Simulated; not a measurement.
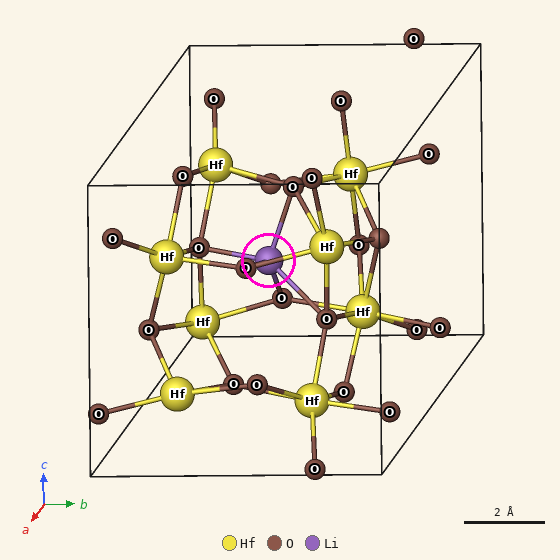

We look at a ball-and-stick model of the crystal from a general direction. Lines trace the edges of the supercell. The host is HfO2, in a cell of 24 sites, and the cell carries a charge of +1. A ring marks the defect's site.

> What imperfection does the supercell contain?

An interstitial lithium atom. It is bonded to five O at about 1.8 to 2.2 Å. Some metal-metal contacts may not be counted.

The atoms were relaxed in the host's cell with DFT PBE, scalar-relativistic, plane waves, PAW.

Timing: the PBE relaxation behind this (25 atoms in its input) took 43 s (wall time) on 8 threads of Arm Neoverse V2, with a peak memory of 1.3 GiB. The machine was shared, so the time is rough. The program was a development build.
